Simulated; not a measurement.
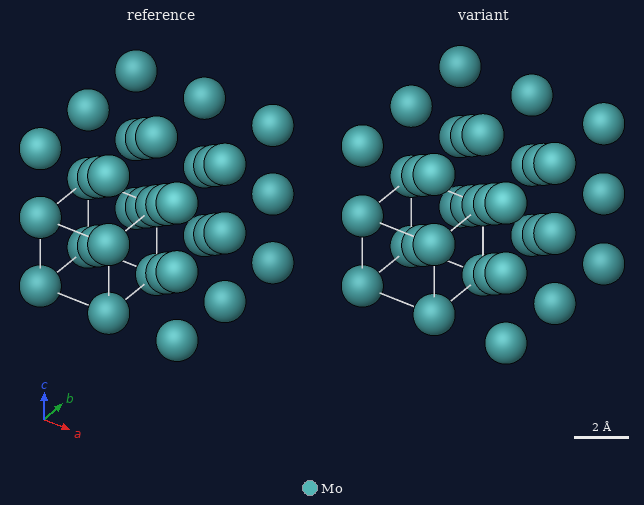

Left: a symmetric starting cell of Mo. Right: the same structure after one change, at the same scale. The picture is a spheres-only view of the conventional cell (2 times the calculation's cell), repeated 2 × 2 × 2 with one cell outlined, seen from a free direction. Lengths and directions refer to the drawn axes.

These are results of an electronic-structure code, DFT PBEsol, scalar-relativistic, plane waves, PAW, not measurements. Set-up: plane-wave cutoff 420 eV; k-point mesh 16 × 16 × 16; occupations gaussian; smearing width 0.1 eV; no spin polarisation.

**What distinguishes the right structure from the left one?**

The cell is strained by +5.1 % along a and +2.1 % across it (volume +9.4 %), the atoms keeping their fractional coordinates. No relaxation follows. The starting cell wasn't computed here and needn't be at equilibrium, so the pressure needn't be due to the change alone.

**What does the change do?**

The pressure is −23.0 GPa (not all of it need come from the change, since the unchanged cell can be under pressure at this level too). The principal stresses (compression positive) are −27.9 GPa along a and −20.5 GPa across it. All forces vanish by symmetry. Some distances before and after: Mo–Mo 2.721 → 2.805 Å. The space group (tolerance 0.01 Å) goes from Im-3m (No. 229) to I4/mmm (No. 139).

The PBEsol single point behind this took 5.4 s (wall time) on one thread (processor not recorded). The command was `dft run input.yaml --threads 1 --pin off --max-ram 1331MiB --backend cpu --events-out ev --progress --plain --runs-dir out`. The program was a development build.
